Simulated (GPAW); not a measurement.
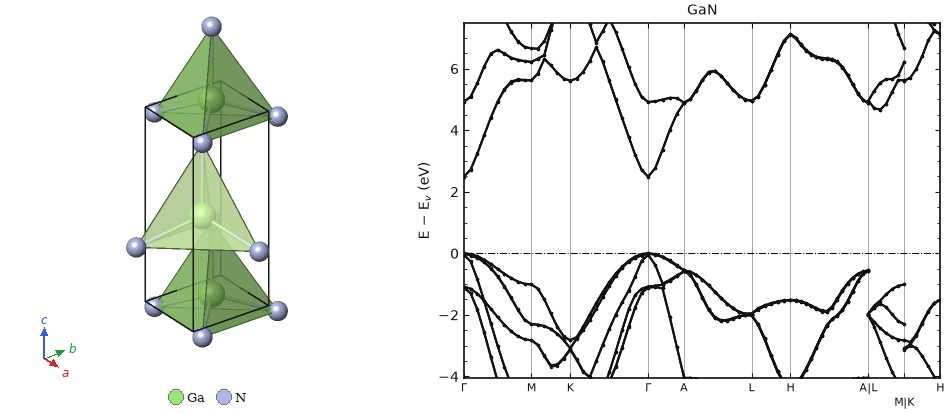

Band structure, beside the structure. Energies are counted from the top of the valence band.

System: wurtzite GaN, space group P6_3mc (No. 186), 4 atoms in the cell.

Space group P6_3mc (No. 186). a = 3.180 Å, b = 3.180 Å, c = 5.166 Å, α = 90.00°, β = 90.00°, γ = 120.00°
```csv
atom,site,symmetry,x,y,z
Ga,2b,3m.,0.6667,0.3333,0.5000
N,2b,3m.,0.6667,0.3333,0.8750
```

Computed with GPAW: r4SCAN, GPAW PAW data sets (gpaw-data 1.2.1), spin-orbit coupling, no magnetisation, 7×7×4 k mesh, 800 eV cutoff.

> Is there a gap? Give its size, its kind and where the band edges lie.

A semiconductor. The gap along this path is 2.49 eV and direct: both edges lie at Γ.

> What are the direct gaps at K, A and M?

The direct gaps are 8.43 eV at K, 5.44 eV at A and 6.63 eV at M.

> How much do the top valence band and the lowest conduction band disperse along the path?

The top valence band spans 2.9 eV and the lowest conduction band 4.7 eV.

Spin-orbit coupling was added after a scalar SCF, so levels and gaps hold it while energy, forces, pressure and moments don't. This program's spin-orbit splittings come out too wide for heavy elements. The PAW data sets were made with another functional. LDA, GGA and most meta-GGA functionals understate gaps. The cell is at 6 GPa in this functional. The potentials hold the d shell of Ga in the core, which widens gaps.

The r4SCAN band structure behind this (4 atoms in its input) took 64 s on one thread of AMD EPYC 9R45 (Zen 5). The host was shared with other jobs.
